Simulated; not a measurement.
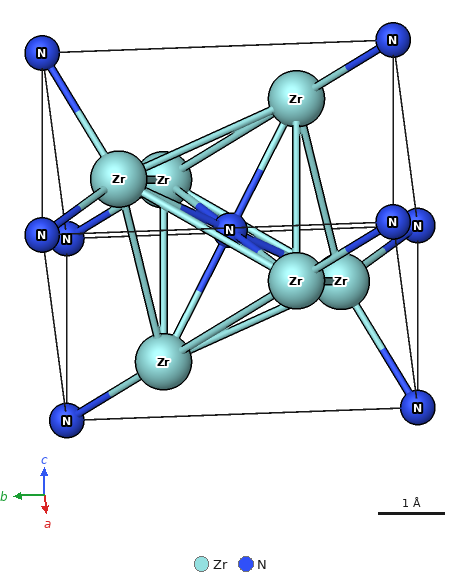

Phonons of crystalline Zr2N, space group P4₂/mnm (No. 136), at the zone centre. The picture is a ball-and-stick view of the cell of the calculation, seen from a free direction.

Theory: DFT PBEsol, scalar-relativistic, plane waves, PAW. (plane-wave cutoff 420 eV; k-point mesh 10 × 10 × 14; occupations gaussian; smearing width 0.15 eV; no spin polarisation)

List the optical modes.

Answer. The calculation's cell holds 6 atoms, so there are 15 optical modes, in 10 levels. No level is unstable.

```tsv
level	symmetry	frequency (cm⁻¹)	activity
1	B₁g	51	Raman-active
2	E_g	175	Raman-active
3	A₂g	199	silent
4	two close modes	207	not assigned
5	E_u	214	infrared-active
6	B₂g	282	Raman-active
7	E_u	462	infrared-active
8	B₁u	526	silent
9	E_u	532	infrared-active
10	A₂u	552	infrared-active
```

In this calculation the crystal has no gap, so free carriers would screen its infrared response.

The modes drawn as arrows (one member of each degenerate set), 6 of the levels:

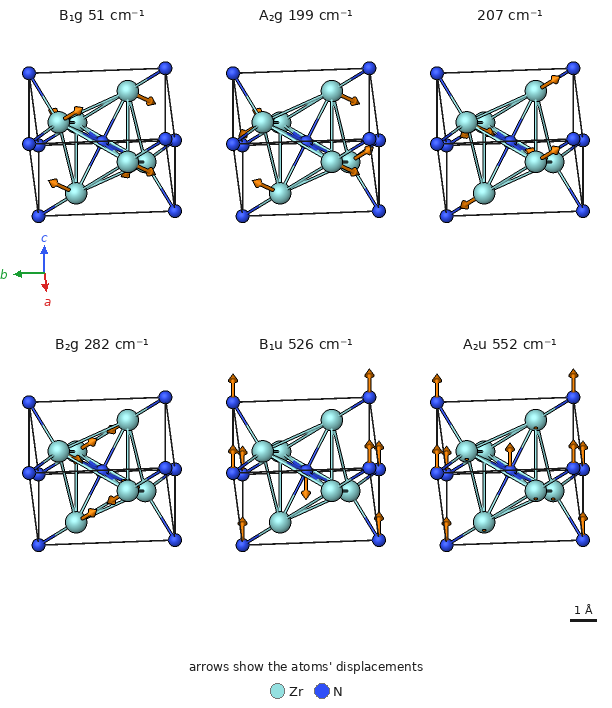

Time and hardware: the PBEsol phonon run behind this took 5.4 min on 2 threads of Intel Xeon Platinum 8259CL (Skylake/Cascade Lake), with a peak memory of 1.4 GiB. Command: `dft run input.yaml --threads 2 --pin off --max-ram 5120MiB --backend cpu --events-out ev --progress --plain --runs-dir out`. The host was shared, and the program was a development build.
